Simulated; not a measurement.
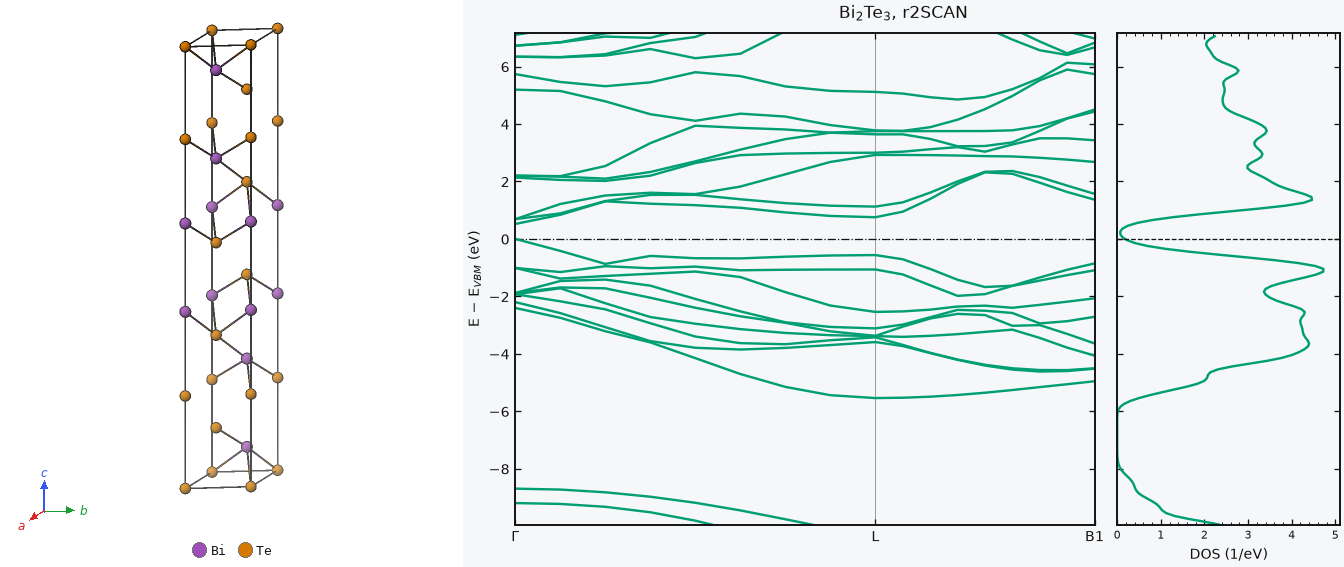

Describe the figure.

Band structure and density of states of Bi$_{2}$Te$_{3}$, space group R-3m, 5 atoms in the primitive cell (a = 4.386 Å, c = 30.497 Å (hexagonal axes)), beside the structure. Level of theory: r2SCAN, all-electron LAPW, no spin polarisation, no spin-orbit coupling, 7×7×7 k mesh, Fermi-Dirac smearing of 0.05 eV. Energies are counted from the top of the valence band. The DOS curve is built from the levels of the k mesh with Gaussians 0.55 eV wide, which also blur the band edges; ripples of that width can come from the mesh.

The material is gapped. The gap along this path is 0.52 eV and direct: both edges lie at Γ. The top valence level at Γ is a single band, not degenerate (spin aside). The top valence band spans 1.7 eV and the lowest conduction band 1.8 eV. The direct gaps are 1.32 eV at L, 2.22 eV at B1 and 0.52 eV at Γ.

Spin-orbit coupling is left out, which matters for Bi and Te and can close so small a gap. With spin-orbit coupling the bands at Γ invert, which makes this a topological insulator. In reduced coordinates of the cell that was run, L is (0.5, 0, 0) and B1 is (0.5, 0.177, −0.177).

The r2SCAN band structure behind this (5 atoms in its input) took 41 s of wall time on 4 threads of Arm Neoverse V1, with a peak memory of 1 GiB. Command: `dft run input.yaml --threads 4 --pin off --max-ram 12288MiB --backend cpu --events-out ev --progress --plain --runs-dir out`. The host was shared, and the program was a development build.
